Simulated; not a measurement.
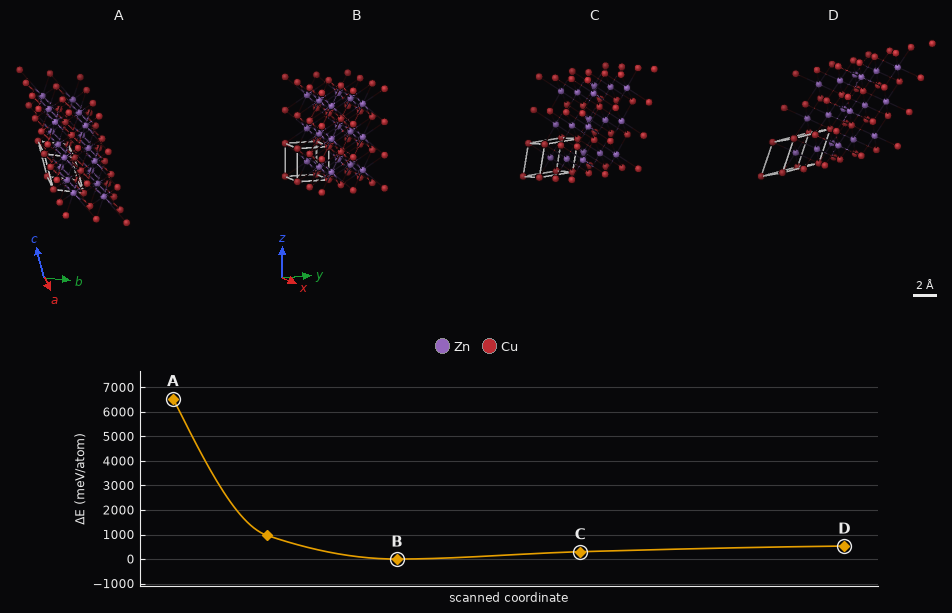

A scan of solid ZnCu (Pm-3m) along one coordinate. x, y and z are the Cartesian axes of the input. Style: ball-and-stick. Shown: the cell of the calculation, repeated 3 × 2 × 3 with one cell outlined, slightly off an axis.

Computed with DFT PBE, scalar-relativistic, plane waves, PAW. (plane-wave cutoff 420 eV; k-point mesh 18 × 18 × 18; occupations gaussian; smearing width 0.15 eV; no spin polarisation). Energies (free energies at the smearing named) are counted from the cell as listed in its source, which wasn't relaxed.

What is being scanned?

The ratio of the cell's length along [111] to its lengths across, counted as 1 for the reference, is changed at fixed volume (a trigonal path), with the atoms kept at their fractional coordinates. In the frames the relative ratio is 0.50 (A), 1.00 (B), 1.41 (C), 2.00 (D). Of the computed points the lowest is at the relative ratio 1.00, 0 meV/atom. At the ends of the scan the energy is 6545 meV/atom (0.50) and 530 meV/atom (2.00). The unrelaxed reference is under a pressure of 2.4 GPa. The distortion takes the space group from Pm-3m to R-3m, except for Fm-3m at 2.00. At the relative ratio 2.00 the cell of the drawing goes a 2.945 → 3.306 Å, b 2.945 → 3.306 Å, c 2.945 → 3.306 Å, α 90.0° → 60.0°, β 90.0° → 60.0°, γ 90.0° → 60.0°.

Time and hardware: 5 of the runs behind this (PBE single point; inputs of 2 atoms) took 6.2 to 29 s of wall time each (median 18 s), on one thread of Arm Neoverse V1. Launch command: `dft run input.yaml --threads 1 --pin off --max-ram 2560MiB --backend cpu --events-out ev --progress --plain --runs-dir out`. The hosts were shared, and the program was a development build.
